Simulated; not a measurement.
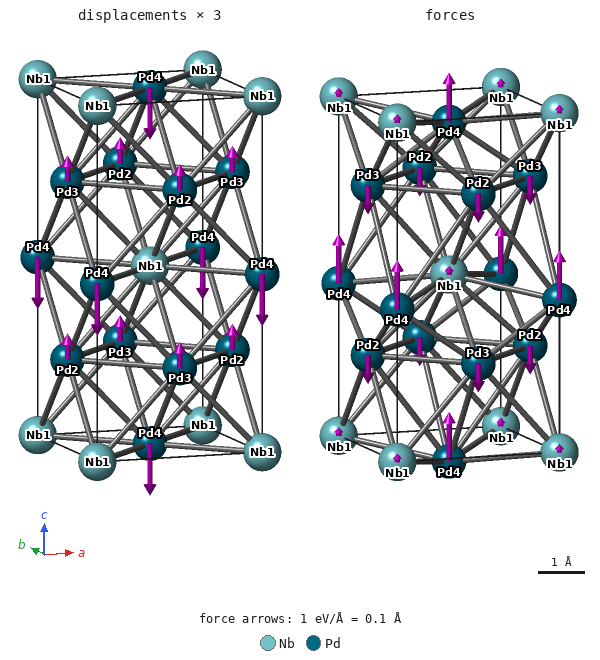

Left: a symmetric starting cell of NbPd$_{3}$, with purple arrows for the displacements applied to it (without the part that the change of the cell carries along). Right: the displaced structure with the computed forces. Besides, the cell is strained by −4.7 % along c and −1.7 % across it (volume −7.8 %). A ball-and-stick model of the conventional cell (2 times the calculation's cell), seen slightly off an axis. Lengths and directions refer to the drawn axes.

All numbers below come from an electronic-structure code, DFT PBE, scalar-relativistic, plane waves, PAW. Set-up: plane-wave cutoff 420 eV; k-point mesh 14 × 14 × 14; occupations gaussian; smearing width 0.1 eV; no spin polarisation.

Where do the forces point?

Answer. The Pd atoms are displaced by up to 0.39 Å (root mean square over those that move 0.28 Å) relative to the cell: Pd4 0.39 Å along −c. No relaxation follows. The starting cell wasn't computed here and needn't be at equilibrium, so pressure and forces aren't due to the change alone. The pressure is 63.3 GPa (not all of it need come from the change, since the unchanged cell can be under pressure at this level too). The principal stresses (compression positive) are 60.9 GPa along c and 64.5 GPa across it. The largest force is 11 eV/Å, on Pd4, along +c. The forces point straight back along the displacements (cosine −0.99). Among the bonded contacts that change: Pd–Pd 2.776 → 2.312 to 3.126 Å, Nb–Pd 2.776 → 2.550 to 2.830 Å, Pd–Pd 2.737 → 2.691 Å, Nb–Pd 2.737 → 2.718 Å. The space group (tolerance 0.01 Å) goes from I4/mmm (No. 139) to I4mm (No. 107).

Timing: the PBE single point behind this (4 atoms in its input) took 43 s (wall time) on one thread (processor not recorded). The program was a development build.
